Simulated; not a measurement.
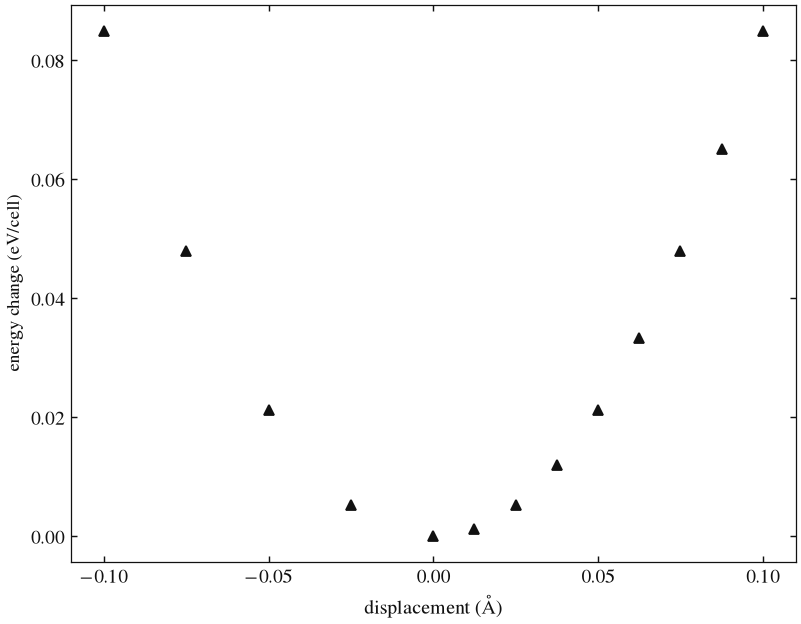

The figure shows the energy change against displacement for AlGa₃N₄, space group P-43m (No. 215).

Starting cell:
```
CELL_PARAMETERS angstrom
4.47169 0.00000 0.00000
0.00000 4.47169 0.00000
0.00000 0.00000 4.47169
ATOMIC_POSITIONS crystal
Al 0.00000 0.00000 0.00000
Ga 0.50000 0.50000 0.00000
Ga 0.50000 0.00000 0.50000
Ga 0.00000 0.50000 0.50000
N 0.75571 0.75571 0.24429
N 0.75571 0.24429 0.75571
N 0.24429 0.75571 0.75571
N 0.24429 0.24429 0.24429
```

Calculation: one atom of a crystal moved along a line, all else fixed, by plane-wave density functional theory with PAW datasets, free energies less that of the undisturbed cell, pressure positive in compression; scalar-relativistic. Level: PBEsol, no spin polarisation.

- wave cutoff: 420 eV
- k mesh: 6×6×6
- occupations: Gaussian
- smearing width: 0.05 eV
- k shift: (0, 0, 0) (mesh steps)
- start: as given
- moved atom: 2
- direction: (0, 0, 1) (Cartesian unit vector)

The points at displacement −0.075, −0.025, 0.05 and 0.1 follow from computed ones by symmetry.

From this curve and the settings, what does the calculation give for the force along the direction (sum over moved atoms), pressure and gap on the k mesh at the same points?

The force along the direction (sum over moved atoms) falls from 1.69 eV/Å at displacement −0.1000 Å to −1.69 eV/Å at 0.1000 Å, and changes sign near 0.000 Å. The pressure goes from −0.239 GPa at displacement −0.1000 Å to −0.239 GPa at 0.1000 Å, not monotonically, with a low of −0.533 GPa at 0.0000 Å. The gap on the k mesh stays open and runs from 2.203 eV at displacement −0.1000 Å to 2.203 eV at 0.1000 Å, with its largest value, 2.276 eV, at 0.0000 Å.

```tsv
displacement (Å)	force along the direction (sum over moved atoms) (eV/Å)	pressure (GPa)	gap on the k mesh (eV)
-0.1000	1.69	-0.239	2.203
-0.0750	1.27	-0.367	2.227
-0.0500	0.85	-0.459	2.247
-0.0250	0.43	-0.515	2.263
0.0000	0.00	-0.533	2.276
0.0125	-0.21	-0.529	2.270
0.0250	-0.43	-0.515	2.263
0.0375	-0.64	-0.492	2.255
0.0500	-0.85	-0.459	2.247
0.0625	-1.06	-0.418	2.237
0.0750	-1.27	-0.367	2.227
0.0875	-1.48	-0.308	2.216
0.1000	-1.69	-0.239	2.203
```

Limits of the calculation: reference crystal is not relaxed.

Cost: 9 of the runs behind this (PBEsol single point; inputs of 8 atoms) took 2.9 to 11 s of wall time each (median 8 s), on 2 threads of Arm Neoverse V2. Launch command: `dft run input.yaml --threads 2 --pin off --max-ram 5120MiB --backend cpu --events-out ev --progress --plain --runs-dir out`. The hosts were shared, and the program was a development build.
